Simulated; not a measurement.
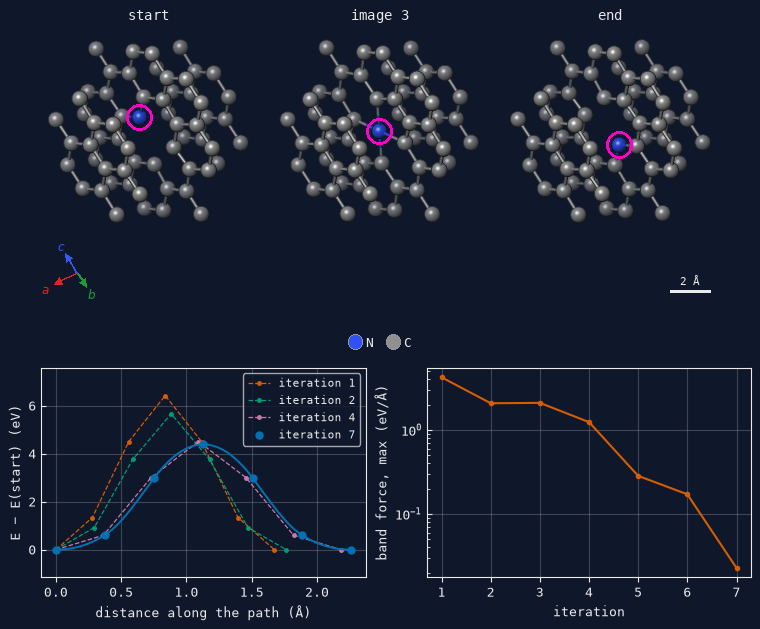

NEB run on a defect cell of composition C30N (31 atoms in the cell). Images are numbered from 0 (start) to 6 (end). The plot follows the band through its iterations. Style: ball-and-stick. Shown: the atoms within 5.0 Å of the middle of the path, from a free direction. The moving atom is ringed, with any periodic copies. Bonds to atoms that aren't drawn are left out.

The calculation used DFT PBE+D3(BJ), scalar-relativistic, plane waves, PAW. Run with plane-wave cutoff 420 eV; k-point mesh 4 × 4 × 4; Gaussian smearing 0.1 eV; 5 movable images; climbing image.

Question: Judge this run.

Answer: The run is converged, with reservations. The band converged in 7 iterations. The largest component of the band force went from 4.2 to 0.023 eV/Å. The climbing image converged on the top of the path. Its curvatures weren't checked. The first iteration put the highest image at 6.43 eV. The barrier is about 4.39 eV in both directions, with image 3 at the top; the ends have the same energy.

Limits of the set-up: the cell has an odd number of electrons but was run without spin polarisation; the periodic images lie only 7.1 Å apart, so the values are limited by the cell's size.

Timing: a run of the PBE+D3(BJ) path search behind this (31 atoms in its input) needed 9.1 min of wall time on 4 threads of AMD EPYC 9R45 (Zen 5), with a peak memory of 4.2 GiB. The command was `dft run input.yaml --threads 4 --pin off --max-ram 8192MiB --backend cpu --events-out ev --progress --plain --runs-dir out`. The host was shared, and the program was a development build.
